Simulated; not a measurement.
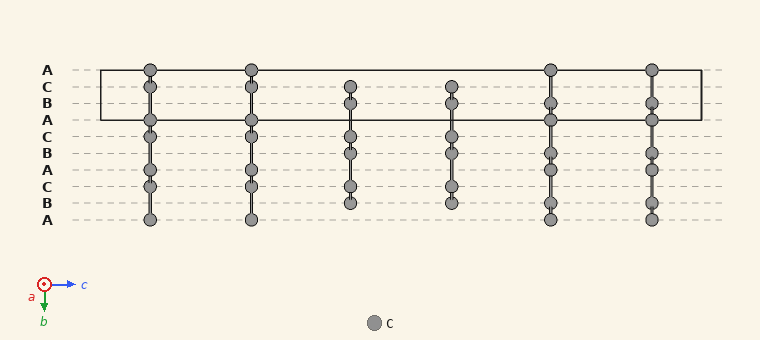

The picture looks along a close-packed row of the hexagonal mesh; c points to the right. The dashed lines mark the three columns A (0, 0), B (1/3, 2/3) and C (2/3, 1/3). The sequence starts with the first layer at or above the cell's origin.

C: the input geometry of an electronic-structure calculation (not necessarily at equilibrium).

> Give the sequence of layers in one repeat, with element and column.

C(A)+C(C) – C(A)+C(C) – C(B)+C(C) – C(B)+C(C) – C(A)+C(B) – C(A)+C(B) (six layers in 25.73 Å).

A run of the PBE single point behind this (16 atoms in its input) took 0.38 s of wall time on 4 threads of Arm Neoverse V2, with a peak memory of 0.31 GiB. The host was shared, and the program was a development build.
